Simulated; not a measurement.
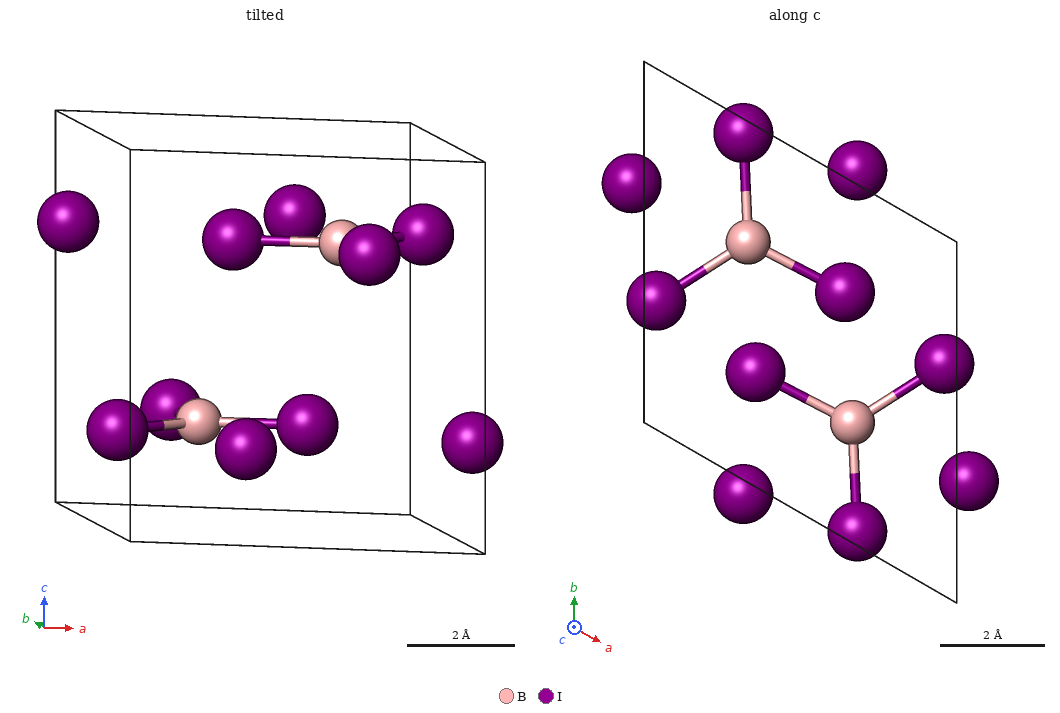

Drawn in the ball-and-stick manner and seen slightly off an axis and along the c axis. The parallelepiped is the conventional unit cell. Cell: a = 7.00 Å, b = 7.00 Å, c = 7.37 Å, α = 90.00°, β = 90.00°, γ = 120.00°.

Where the cell comes from: a structure as deposited in the Crystallography Open Database, scaled to 100.2 % of the listed volume. No relaxation was applied. The program was used for an electronic-structure calculation on it.

Describe the arrangement of the atoms.

Answer. The stoichiometry is BI3. Space group P6_3/m (No. 176), lattice primitive hexagonal. It has 8 atoms to the cell (2 B, 6 I). About every B there are three I in a trigonal planar arrangement at about 2.1 Å. Each I atom has one B at about 2.1 Å around it. The bonds build separate BI3 groups.

Method: DFT, PAW plane waves, PBE; wavefunction cutoff 420 eV, a 4×4×4 k-point mesh, cold smearing of 0.044 eV, no spin polarisation.

Is it conducting or gapped at this level?

Answer. A semiconductor at this level, with a gap of 2.62 eV on the k-mesh.

Predict the Bader charges.

Answer. B +0.48 e; I -0.16 e.

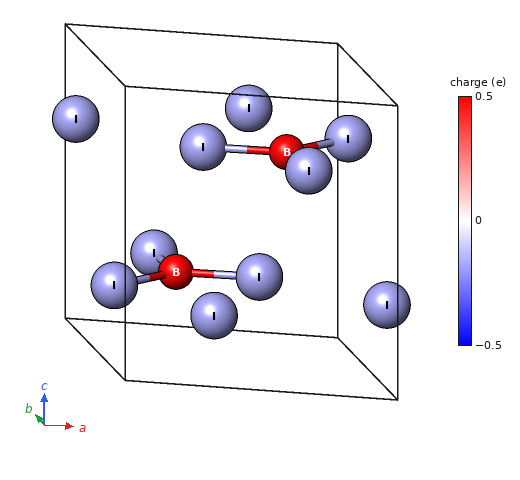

The atoms coloured by those charges. The run's cell of 8 atoms is drawn.

Can this geometry be taken as optimised?

Answer. No. The largest force is 0.17 eV/Å, on I. The pressure is 1.3 GPa, so the cell would expand.

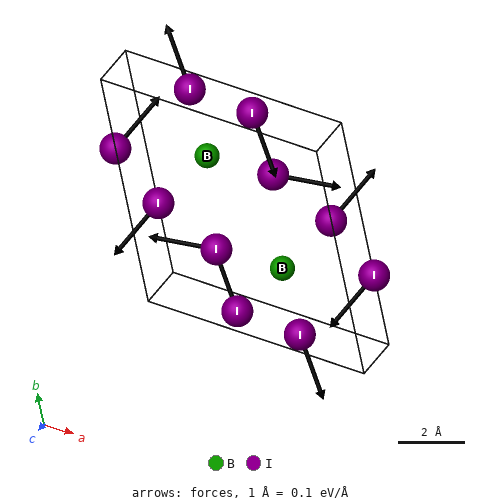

The forces as arrows. The run's cell of 8 atoms is drawn.

Time and hardware: the run behind this (8 atoms in its input) needed 2.1 min on one thread (processor not recorded). The program was a development build.
